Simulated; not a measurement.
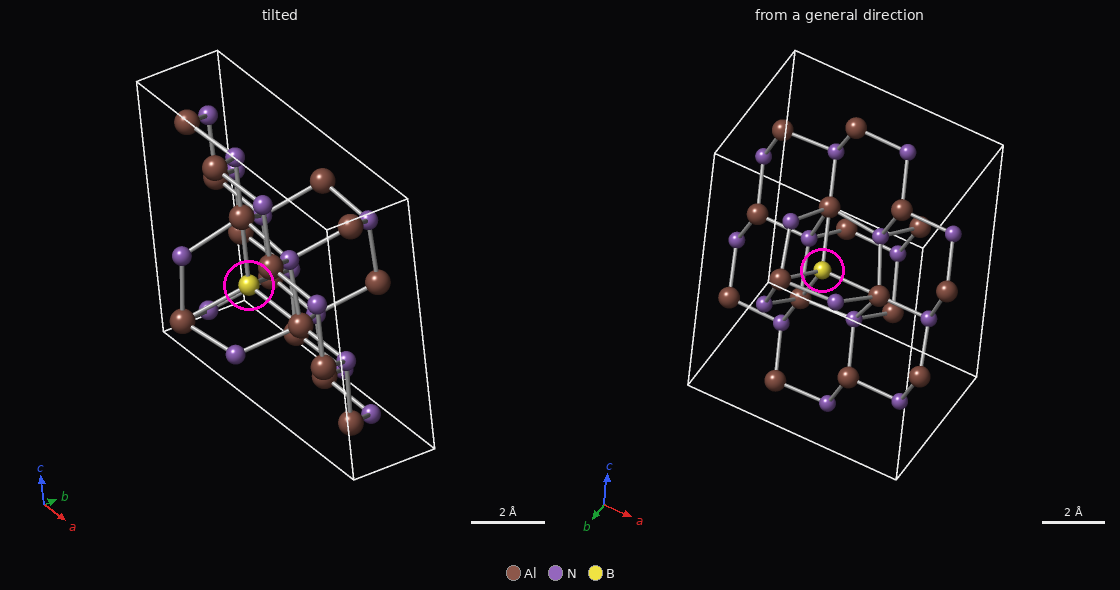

Figure: ball-and-stick view slightly off an axis and from a general direction. The edges of the supercell are marked. The host is AlN, in a cell of 32 sites, and the cell carries a charge of +1. A ring marks the defect's site.

> How does this supercell depart from the perfect host?

An interstitial boron atom. It is bonded to four Al in a tetrahedral arrangement at about 2.1 Å.

The atoms were relaxed in the host's cell with DFT PBE, scalar-relativistic, plane waves, PAW.

Run time: the PBE relaxation behind this (33 atoms in its input) took 1.7 s on 4 threads of Intel Xeon 6975P-C (Granite Rapids), with a peak memory of 0.53 GiB. The machine was shared with other jobs. The program was a development build.
